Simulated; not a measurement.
## Geometry relaxation, with input and output: In$_{24}$Sb$_{23}$ (part 3 of 3)

In$_{24}$Sb$_{23}$ (defect cell, 47 atoms in the cell); DFT PBE, scalar-relativistic, plane waves, PAW, spin-polarised; cutoff 420 eV, 1×1×1 k-mesh, Gaussian smearing of 0.05 eV, collinear spins. The structure derives from a Materials Project entry.

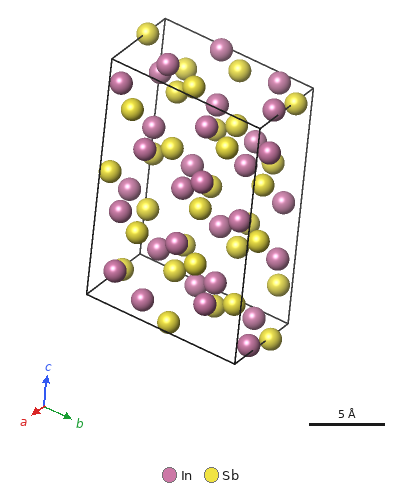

Fig. 1: The geometry at step 7 of the log (spheres-only view of the cell of the calculation, seen slightly off an axis).

Trajectory as extended XYZ, continued
```
47
Lattice="0.0000 8.0052 7.6163 0.0000 -8.0052 7.6163 13.8753 0.0000 -7.6163" Properties=species:S:1:pos:R:3:forces:R:3 step=3 energy=-283495.04176
In   -0.0004   -2.6547    3.7446   -0.0073   0.0351   0.1002
In    0.0040   -2.6640   11.4336   -0.0336  -0.0258   0.0903
In    2.3329    1.2800    3.6985    0.0096  -0.0072   0.0229
In    2.2858    1.3876   11.3140   -0.0309   0.0569   0.0316
In    4.6439    5.2870    3.6955    0.0057   0.0049   0.0403
In    4.5821   -2.6925    3.7115   -0.0103   0.0268   0.0418
In    6.9490   -6.7135    3.6876   -0.0116   0.0164   0.0093
In    6.9263    1.2907    3.6875    0.0138   0.0166   0.0072
In    9.2315   -2.7160    3.6926   -0.0038   0.0036   0.0407
In    9.2864    5.3134    3.7109    0.0115   0.0334   0.0388
In   11.5890    1.3858    3.6956    0.0292   0.0554   0.0271
In   11.5421    1.2836   -3.9201   -0.0100  -0.0121   0.0240
In   -0.0008    2.9784    7.4032    0.0010   0.2291  -0.0639
In   -0.0006   -5.2687    7.5972    0.0033  -0.0133   0.0656
In    2.0418    6.5100    7.4420   -0.1856  -0.1051  -0.1164
In    2.2769   -1.2463    7.5973   -0.0188   0.0366   0.0851
In    4.5413   -5.3466    7.4849   -0.0638  -0.0706   0.0029
In    4.6548    2.6767    7.5218    0.0107  -0.0089  -0.0160
In    7.0066   -1.3215    7.5140    0.0530  -0.0607   0.0166
In    6.8668   -1.3218   -0.0989   -0.0529  -0.0609   0.0197
In    9.3342    2.6591    7.4830    0.0607  -0.0714   0.0068
In    9.2192    2.6775   -0.0944   -0.0117  -0.0090  -0.0122
In   11.5965   -1.2450   -0.0263    0.0157   0.0378   0.0910
In   11.8282   -1.4880    7.4367    0.1857  -0.1308  -0.0608
Sb   -0.0003   -2.6269    6.6203    0.0028  -0.0269  -0.1099
Sb    2.1860   -6.7737    6.5734    0.1002   0.1479  -0.0201
Sb    2.2695    1.4256    6.5714    0.0786  -0.1137  -0.0298
Sb    4.5982   -2.6398    6.5979   -0.0062   0.0218  -0.0877
Sb    4.5002    5.3177    6.5590    0.1514   0.0187  -0.0465
Sb    6.9791    1.3233    6.5533   -0.0538   0.0595  -0.0326
Sb    6.8955    1.3219   -1.0623    0.0549   0.0621  -0.0347
Sb    9.2735   -2.6397   -1.0199    0.0063   0.0231  -0.0853
Sb    9.3739   -2.6876    6.5564   -0.1539   0.0192  -0.0465
Sb   11.6036    1.4280   -1.0478   -0.0747  -0.1120  -0.0262
Sb   11.6894    1.2317    6.5709   -0.1040   0.1743  -0.0261
Sb    0.0009    2.6858    2.8982    0.0013  -0.0008  -0.0768
Sb   -0.0005    2.7549   10.2919    0.0013  -0.1074   0.0799
Sb    2.2949   -1.3117   10.4952    0.0318  -0.0179  -0.1148
Sb    2.2850   -1.3562    2.6773    0.0480   0.0313   0.1223
Sb    4.6365   -5.3360    2.7607    0.0104  -0.0470   0.0257
Sb    4.6181    2.6451    2.7240   -0.0005  -0.0164   0.0045
Sb    6.9053   -1.3634    2.7521    0.0147  -0.0041   0.0034
Sb    6.9652    6.6441    2.7486   -0.0112  -0.0102   0.0087
Sb    9.2384    2.6700    2.7614   -0.0129  -0.0515   0.0194
Sb    9.2567   -5.3585    2.7225   -0.0040  -0.0161   0.0010
Sb   11.5859   -1.3552   -4.9339   -0.0365   0.0256   0.0769
Sb   11.5805   -1.3117    2.8718   -0.0033  -0.0358  -0.0973
47
Lattice="0.0000 8.0052 7.6163 0.0000 -8.0052 7.6163 13.8753 0.0000 -7.6163" Properties=species:S:1:pos:R:3:forces:R:3 step=5 energy=-283495.18928
In   -0.0030   -2.6537    3.7176    0.0027  -0.0137  -0.0568
In   -0.0003   -2.7017   11.7266    0.0063  -0.0530   0.1448
In    2.2981    1.2597    3.7122   -0.0399  -0.0171  -0.0154
In    2.2308    1.4022   11.3283    0.0155  -0.0329  -0.0108
In    4.6226    5.2731    3.7427   -0.0056   0.0202   0.0119
In    4.5410   -2.6957    3.6965   -0.0116  -0.0086  -0.0315
In    6.9427   -6.7114    3.6902    0.0038  -0.0090  -0.0019
In    6.9297    1.2923    3.6905   -0.0057  -0.0111  -0.0014
In    9.2515   -2.7320    3.7447    0.0048   0.0195   0.0121
In    9.3337    5.3106    3.6966    0.0094  -0.0100  -0.0296
In   11.6413    1.4014    3.7114   -0.0141  -0.0310  -0.0076
In   11.5752    1.2590   -3.9019    0.0385  -0.0150  -0.0150
In    0.0012    3.3223    7.2281   -0.0006  -0.0084  -0.0551
In    0.0014   -5.2923    7.5832   -0.0014  -0.0351  -0.0638
In    1.7618    6.3414    7.2929    0.0721  -0.0018  -0.0085
In    2.2262   -1.2275    7.6653    0.0159  -0.0420  -0.0271
In    4.5136   -5.3508    7.4871    0.0368   0.0494   0.0174
In    4.6192    2.6982    7.4966   -0.0137   0.0271  -0.0185
In    6.9852   -1.3152    7.5416   -0.0417   0.0095   0.0057
In    6.8887   -1.3154   -0.0752    0.0420   0.0089   0.0018
In    9.3604    2.6545    7.4888   -0.0324   0.0518   0.0167
In    9.2553    2.6987   -0.1170    0.0126   0.0254  -0.0206
In   11.6471   -1.2267    0.0519   -0.0143  -0.0437  -0.0324
In   12.1129   -1.6609    7.2890   -0.0718  -0.0012  -0.0070
Sb   -0.0013   -2.6396    6.5857   -0.0024  -0.0343   0.0267
Sb    2.1975   -6.8245    6.5878   -0.0416   0.0209   0.0204
Sb    2.2097    1.4346    6.5890   -0.0021   0.0200   0.0233
Sb    4.5514   -2.6146    6.5793   -0.0024  -0.0154   0.0375
Sb    4.4906    5.3726    6.5958   -0.0181  -0.0269  -0.0135
Sb    6.9669    1.3469    6.5576   -0.0206  -0.0190   0.0236
Sb    6.9087    1.3467   -1.0591    0.0164  -0.0154   0.0265
Sb    9.3229   -2.6149   -1.0363    0.0038  -0.0125   0.0366
Sb    9.3836   -2.6325    6.5979    0.0183  -0.0263  -0.0154
Sb   11.6652    1.4358   -1.0247    0.0035   0.0182   0.0212
Sb   11.6779    1.1842    6.5880    0.0406   0.0181   0.0183
Sb   -0.0014    2.7394    2.8745   -0.0009  -0.0501   0.0111
Sb   -0.0016    2.7625   10.1719   -0.0003   0.0092   0.0657
Sb    2.2356   -1.3429   10.5450    0.0410   0.0543  -0.0387
Sb    2.2750   -1.3441    2.5825   -0.0013   0.0384   0.0055
Sb    4.6120   -5.3602    2.7531   -0.0033   0.0056   0.0170
Sb    4.5963    2.6337    2.7334    0.0184   0.0006   0.0052
Sb    6.9162   -1.3841    2.7803    0.0113   0.0182  -0.0305
Sb    6.9580    6.6226    2.7814   -0.0110   0.0138  -0.0352
Sb    9.2595    2.6449    2.7553    0.0069   0.0088   0.0152
Sb    9.2771   -5.3710    2.7347   -0.0160  -0.0015   0.0063
Sb   11.5975   -1.3425   -5.0371    0.0009   0.0379   0.0071
Sb   11.6393   -1.3442    2.9310   -0.0485   0.0589  -0.0418
47
Lattice="0.0000 8.0052 7.6163 0.0000 -8.0052 7.6163 13.8753 0.0000 -7.6163" Properties=species:S:1:pos:R:3:forces:R:3 step=7 energy=-283495.22319
In    0.0002   -2.6523    3.6595   -0.0008   0.0044   0.0129
In   -0.0023   -2.7318   11.9570   -0.0007  -0.0076   0.0475
In    2.2601    1.2852    3.7227    0.0005   0.0036  -0.0054
In    2.2375    1.3717   11.3185   -0.0005  -0.0067  -0.0112
In    4.6004    5.3066    3.7401   -0.0066   0.0093  -0.0118
In    4.5336   -2.6891    3.6726   -0.0010   0.0111   0.0174
In    6.9432   -6.6965    3.6972    0.0041   0.0033  -0.0075
In    6.9304    1.3096    3.6973   -0.0036   0.0054  -0.0071
In    9.2722   -2.6993    3.7396    0.0064   0.0099  -0.0125
In    9.3401    5.3152    3.6729    0.0028   0.0104   0.0164
In   11.6366    1.3727    3.7028    0.0003  -0.0067  -0.0125
In   11.6132    1.2849   -3.8934    0.0002   0.0039  -0.0058
In   -0.0001    3.3516    7.2026   -0.0007  -0.0095   0.0169
In   -0.0015   -5.3373    7.5451    0.0005   0.0072   0.0142
In    1.8268    6.3339    7.2666    0.0274   0.0219   0.0204
In    2.2100   -1.2716    7.6544   -0.0047   0.0023   0.0066
In    4.5429   -5.3407    7.5176   -0.0085  -0.0113  -0.0123
In    4.5926    2.6999    7.4836    0.0028  -0.0087  -0.0056
In    6.9339   -1.3089    7.5472    0.0073   0.0005   0.0059
In    6.9405   -1.3084   -0.0697   -0.0077   0.0004   0.0077
In    9.3316    2.6644    7.5172    0.0055  -0.0119  -0.0123
In    9.2819    2.6998   -0.1340   -0.0017  -0.0080  -0.0054
In   11.6646   -1.2719    0.0375    0.0043   0.0029   0.0087
In   12.0480   -1.6731    7.2687   -0.0285   0.0220   0.0175
Sb   -0.0003   -2.6853    6.5471    0.0006   0.0151  -0.0039
Sb    2.2240   -6.8236    6.5866    0.0026  -0.0312   0.0111
Sb    2.1852    1.4136    6.6089    0.0093   0.0181   0.0053
Sb    4.5385   -2.6265    6.5714   -0.0074  -0.0023  -0.0178
Sb    4.5454    5.3734    6.5937   -0.0483   0.0001   0.0043
Sb    6.9462    1.3456    6.5656    0.0200   0.0144   0.0197
Sb    6.9276    1.3462   -1.0508   -0.0181   0.0123   0.0185
Sb    9.3358   -2.6263   -1.0449    0.0071  -0.0044  -0.0175
Sb    9.3289   -2.6318    6.5930    0.0483  -0.0005   0.0061
Sb   11.6897    1.4133   -1.0074   -0.0103   0.0194   0.0051
Sb   11.6495    1.1797    6.5867   -0.0015  -0.0295   0.0124
Sb   -0.0011    2.7955    2.8510    0.0000  -0.0009  -0.0210
Sb   -0.0004    2.7470   10.1721    0.0000   0.0163  -0.0227
Sb    2.1784   -1.3710   10.5420    0.0110   0.0126  -0.0084
Sb    2.2822   -1.3054    2.5680   -0.0189  -0.0201  -0.0277
Sb    4.6048   -5.3578    2.7429    0.0078  -0.0114   0.0035
Sb    4.5868    2.6519    2.7609    0.0095  -0.0170   0.0082
Sb    6.9265   -1.3673    2.7818   -0.0069  -0.0036  -0.0179
Sb    6.9473    6.6364    2.7822    0.0056   0.0014  -0.0171
Sb    9.2694    2.6471    2.7417   -0.0092  -0.0108   0.0062
Sb    9.2866   -5.3541    2.7606   -0.0087  -0.0157   0.0080
Sb   11.5922   -1.3062   -5.0470    0.0181  -0.0199  -0.0271
Sb   11.6932   -1.3697    2.9254   -0.0076   0.0097  -0.0097
47
Lattice="0.0000 8.0052 7.6163 0.0000 -8.0052 7.6163 13.8753 0.0000 -7.6163" Properties=species:S:1:pos:R:3:forces:R:3 step=9 energy=-283495.22729
In    0.0003   -2.6536    3.6683   -0.0004   0.0098   0.0213
In   -0.0013   -2.7371   12.0224   -0.0029   0.0029   0.0038
In    2.2511    1.2903    3.7164    0.0016   0.0040   0.0006
In    2.2387    1.3663   11.3070    0.0024   0.0069   0.0004
In    4.5951    5.3121    3.7250    0.0009   0.0070  -0.0039
In    4.5305   -2.6881    3.6721    0.0082   0.0068   0.0140
In    6.9448   -6.6986    3.6979   -0.0057   0.0022   0.0144
In    6.9291    1.3067    3.6980    0.0063   0.0007   0.0144
In    9.2781   -2.6931    3.7248    0.0004   0.0074  -0.0040
In    9.3431    5.3168    3.6720   -0.0075   0.0075   0.0143
In   11.6355    1.3671    3.6917   -0.0028   0.0065  -0.0006
In   11.6234    1.2912   -3.9004   -0.0013   0.0031   0.0014
In   -0.0010    3.3422    7.2087   -0.0011  -0.0088   0.0118
In   -0.0015   -5.3335    7.5406    0.0008   0.0046   0.0153
In    1.8449    6.3430    7.2789   -0.0130   0.0120   0.0058
In    2.2118   -1.2668    7.6564    0.0039   0.0216   0.0040
In    4.5304   -5.3415    7.5199   -0.0151  -0.0080  -0.0069
In    4.6024    2.6941    7.4813    0.0090  -0.0090   0.0056
In    6.9422   -1.3140    7.5398    0.0172  -0.0115  -0.0154
In    6.9317   -1.3141   -0.0766   -0.0175  -0.0128  -0.0159
In    9.3438    2.6635    7.5198    0.0144  -0.0070  -0.0062
In    9.2713    2.6943   -0.1355   -0.0086  -0.0099   0.0076
In   11.6626   -1.2673    0.0394   -0.0051   0.0224   0.0051
In   12.0288   -1.6635    7.2804    0.0133   0.0108   0.0072
Sb   -0.0002   -2.6765    6.5533    0.0000  -0.0126  -0.0163
Sb    2.2165   -6.8286    6.5796    0.0170   0.0084   0.0047
Sb    2.1920    1.4209    6.6070   -0.0078  -0.0231   0.0016
Sb    4.5370   -2.6271    6.5705    0.0018   0.0045  -0.0027
Sb    4.5325    5.3630    6.5834    0.0284   0.0188   0.0013
Sb    6.9623    1.3448    6.5711   -0.0179   0.0033  -0.0184
Sb    6.9117    1.3443   -1.0454    0.0170   0.0053  -0.0178
Sb    9.3370   -2.6274   -1.0459   -0.0015   0.0044  -0.0030
Sb    9.3412   -2.6421    6.5830   -0.0282   0.0186   0.0023
Sb   11.6814    1.4205   -1.0096    0.0090  -0.0218   0.0014
Sb   11.6568    1.1748    6.5803   -0.0164   0.0114   0.0041
Sb    0.0000    2.8160    2.8460   -0.0007  -0.0014  -0.0079
Sb   -0.0005    2.7540   10.1742    0.0003  -0.0151  -0.0140
Sb    2.1635   -1.3753   10.5445    0.0017  -0.0116  -0.0116
Sb    2.2747   -1.3075    2.5713    0.0023  -0.0014  -0.0012
Sb    4.6082   -5.3580    2.7424   -0.0041  -0.0064  -0.0072
Sb    4.5873    2.6481    2.7646   -0.0088   0.0034  -0.0092
Sb    6.9227   -1.3676    2.7722    0.0030  -0.0155   0.0176
Sb    6.9511    6.6378    2.7724   -0.0043  -0.0178   0.0159
Sb    9.2658    2.6470    2.7424    0.0041  -0.0057  -0.0092
Sb    9.2867   -5.3571    2.7645    0.0083   0.0024  -0.0096
Sb   11.6001   -1.3076   -5.0430   -0.0034  -0.0019  -0.0045
Sb   11.7089   -1.3740    2.9277    0.0028  -0.0151  -0.0103
```

This output came from the following input.

Input
```yaml
crystal:
  lattice:
    - [0.0, 8.005246, 7.616298]
    - [0.0, -8.005246, 7.616298]
    - [13.875285, 0.0, -7.616298]
  atoms:
    - { symbol: In, position: [0.078134, 0.410015, 0.0] }
    - { symbol: In, position: [0.5749784347, 0.9073891559, -0.0018133151], spin: 0.5 }
    - { symbol: In, position: [0.411467, 0.243348, 0.166667] }
    - { symbol: In, position: [0.911467, 0.743348, 0.166667] }
    - { symbol: In, position: [0.744801, 0.076682, 0.333333] }
    - { symbol: In, position: [0.244801, 0.576682, 0.333333] }
    - { symbol: In, position: [0.078134, 0.910015, 0.5] }
    - { symbol: In, position: [0.578134, 0.410015, 0.5] }
    - { symbol: In, position: [0.411467, 0.743348, 0.666667] }
    - { symbol: In, position: [0.911467, 0.243348, 0.666667] }
    - { symbol: In, position: [0.744801, 0.576682, 0.833333] }
    - { symbol: In, position: [0.244801, 0.076682, 0.833333] }
    - { symbol: In, position: [0.6612845147, 0.3262177109, -0.0001557442], spin: 0.5 }
    - { symbol: In, position: [0.160015, 0.828134, 0.0] }
    - { symbol: In, position: [0.9933429527, 0.1573576195, 0.1688344711], spin: 0.5 }
    - { symbol: In, position: [0.493348, 0.661467, 0.166667] }
    - { symbol: In, position: [0.326682, 0.994801, 0.333333] }
    - { symbol: In, position: [0.826682, 0.494801, 0.333333] }
    - { symbol: In, position: [0.660015, 0.828134, 0.5] }
    - { symbol: In, position: [0.160015, 0.328134, 0.5] }
    - { symbol: In, position: [0.993348, 0.661467, 0.666667] }
    - { symbol: In, position: [0.493348, 0.161467, 0.666667] }
    - { symbol: In, position: [0.326682, 0.494801, 0.833333] }
    - { symbol: In, position: [0.8260293632, 0.9926239657, 0.8307544334], spin: 0.5 }
    - { symbol: Sb, position: [0.263676, 0.598175, 0.0] }
    - { symbol: Sb, position: [0.097009, 0.931508, 0.166667] }
    - { symbol: Sb, position: [0.597009, 0.431508, 0.166667] }
    - { symbol: Sb, position: [0.430343, 0.764842, 0.333333] }
    - { symbol: Sb, position: [0.930343, 0.264842, 0.333333] }
    - { symbol: Sb, position: [0.763676, 0.598175, 0.5] }
    - { symbol: Sb, position: [0.263676, 0.098175, 0.5] }
    - { symbol: Sb, position: [0.097009, 0.431508, 0.666667] }
    - { symbol: Sb, position: [0.597009, 0.931508, 0.666667] }
    - { symbol: Sb, position: [0.430343, 0.264842, 0.833333] }
    - { symbol: Sb, position: [0.930343, 0.764842, 0.833333] }
    - { symbol: Sb, position: [0.348175, 0.013676, 0.0] }
    - { symbol: Sb, position: [0.848175, 0.513676, 0.0] }
    - { symbol: Sb, position: [0.681508, 0.847009, 0.166667] }
    - { symbol: Sb, position: [0.181508, 0.347009, 0.166667] }
    - { symbol: Sb, position: [0.014842, 0.680343, 0.333333] }
    - { symbol: Sb, position: [0.514842, 0.180343, 0.333333] }
    - { symbol: Sb, position: [0.348175, 0.513676, 0.5] }
    - { symbol: Sb, position: [0.848175, 0.013676, 0.5] }
    - { symbol: Sb, position: [0.681508, 0.347009, 0.666667] }
    - { symbol: Sb, position: [0.181508, 0.847009, 0.666667] }
    - { symbol: Sb, position: [0.014842, 0.180343, 0.833333] }
    - { symbol: Sb, position: [0.514842, 0.680343, 0.833333] }
magnetization:
  spin_polarized: true
basis:
  ecutwfc: 420
  fft_grid_basis: typed
kpoints:
  mp_grid: { grid: [1, 1, 1] }
hamiltonian:
  xc: pbe
  pseudopotentials: { kind: paw }
scf:
  occupations: { method: gaussian, width: 0.05 }
output:
  forces: true
  stress: false
  eigenvalues: false
  bader: false
  write_density: false
  volumetric_format: npy
  populations: true
relax:
  adjacent_minimum: "off"
  max_steps: 30
  f_tol: 0.05
```

Launched with:
```bash
dft run input.yaml --threads 8 --pin off --max-ram 16384MiB --backend cpu --events-out ev --progress --plain --runs-dir out
```

Results in brief

- outcome: converged
- electrons treated: 657
- free energy: −283495.2273 eV
- Fermi energy: 6.749 eV
- net moment of the cell: 0.00 μB
- integrated absolute moment: 0.00 μB
- final volume: 1691.96 Å³
- largest force (length of the vector) at the end: 0.034 eV/Å
- hardware: 8 threads of Arm Neoverse V2, 24 GiB of memory available, shared host
- wall time: 1.7 min (CPU time 13 min)
- peak memory: 3.6 GiB

The program warns: starting moments were lost or changed. The k-point mesh may be coarse for a cell of this size, so the results may not be converged.
